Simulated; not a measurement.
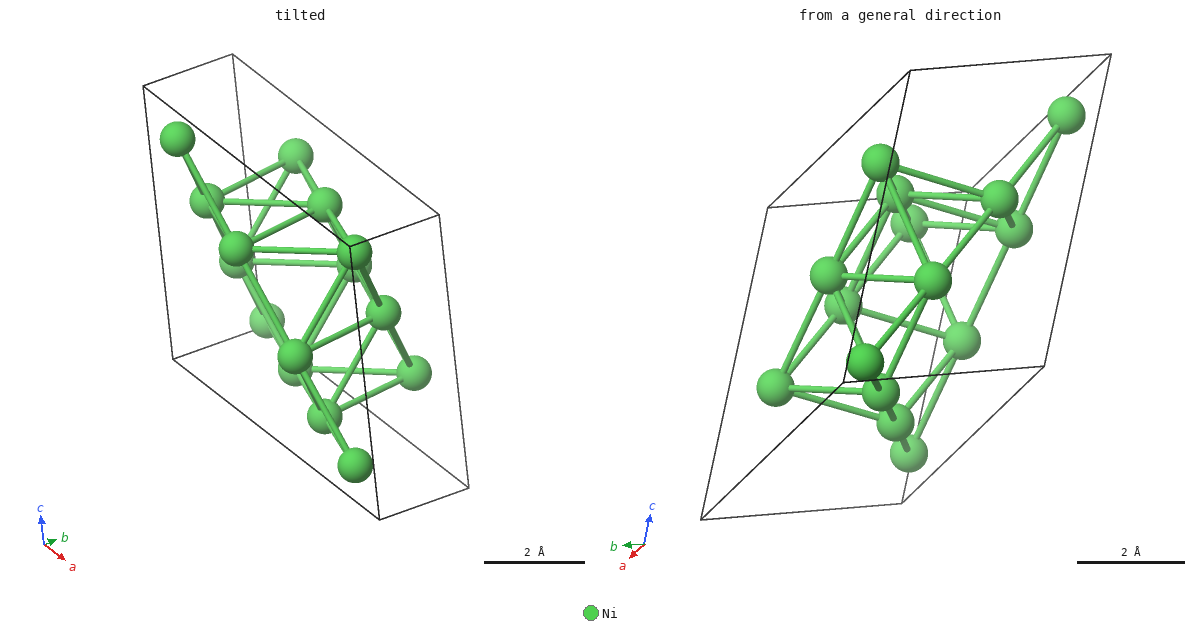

We look at a ball-and-stick model of the crystal slightly off an axis and from a general direction. The edges of the supercell are marked. The host is Ni, in a cell of 16 sites, and the cell is neutral.

**Which defect is modelled here, and what are its neighbours?**

A nickel vacancy. Around the empty site lie twelve Ni at about 2.5 Å.

Computational set-up: DFT PBE, scalar-relativistic, plane waves, PAW, 420 eV cutoff, k-mesh 5×5×5, Gaussian smearing of 0.1 eV, collinear spins.

**Is a magnetic moment found?**

Yes, a net moment of 9.9 μB per cell in this solution, though bands are partly filled on the k-mesh, so it needn't be a moment of the defect.

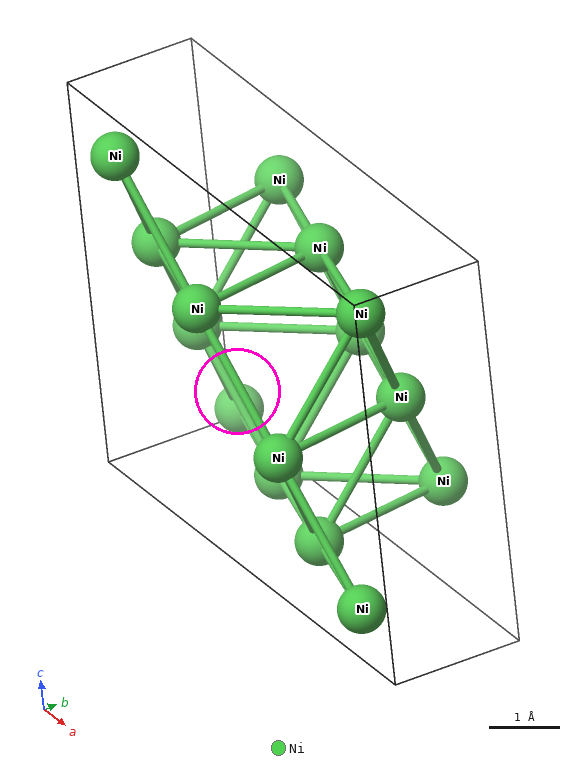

The same cell with a ring at the defect's site.

The atoms were relaxed in the host's cell with the program, DFT PBE, scalar-relativistic, plane waves, PAW.

The PBE relaxation behind this (15 atoms in its input) took 2.5 min on 4 threads of AMD EPYC (Zen 3), with a peak memory of 1.2 GiB. The machine was shared, so the time is rough. The program was a development build.
